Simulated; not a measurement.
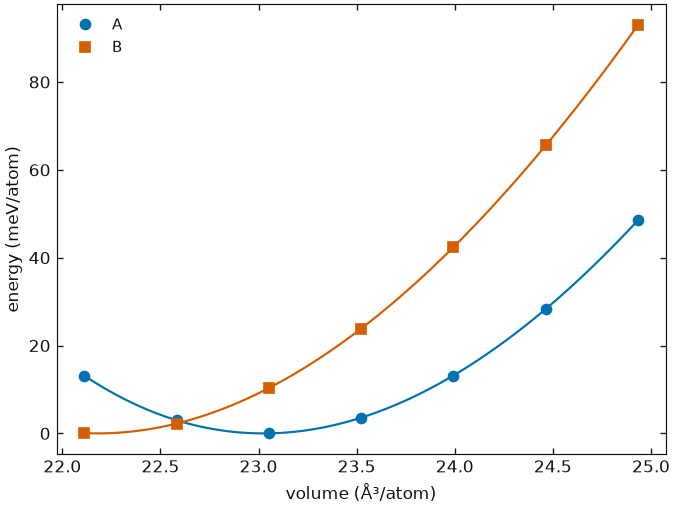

The figure compares two calculations of the energy against volume, each curve from its own zero. The first is for Hf, space group Im-3m (No. 229).

The cell holds 1 atom.

Method: plane-wave DFT, no spin polarisation; energies at scaled volumes of the given cell, shape and fractions fixed, counted from the fit's minimum, third-order Birch-Murnaghan fit. Level: HSE06.

```tsv
setting	value
k mesh	6×6×6
occupations	Fermi–Dirac
smearing width	0.05 eV
potentials	built-in PAW
wave cutoff	420 eV
density cutoff	1680 eV
```

In the second, the level changes from HSE06 to r2SCAN. The second calculation uses wave cutoff 500.0 eV and k mesh 10×10×10.

Which of A and B is the second calculation, and what did the change do?

Answer. B. The equilibrium volume falls from 23.02 to 22.18 Å³/atom (−3.6 %) and the bulk modulus falls from 110 to 102 GPa (−7.3 %).

For HSE06, limits of the calculation: coarse k mesh.

For r2SCAN, limits of the calculation: the fit and the printed pressures may not fully agree, or the minimum may lie near the end of the range.

V0 and the bulk modulus come from third-order Birch–Murnaghan fits.

Run times: 16 timed runs behind this took 9.5 to 79 s of wall time each (median 12 s), on 2 threads of AMD EPYC 7R13 (Zen 3) or Intel Xeon at 2.5 GHz (Skylake/Cascade Lake), plus one NVIDIA H100 GPU for 7 of the runs. The hosts were shared with other jobs. The program was a development build.
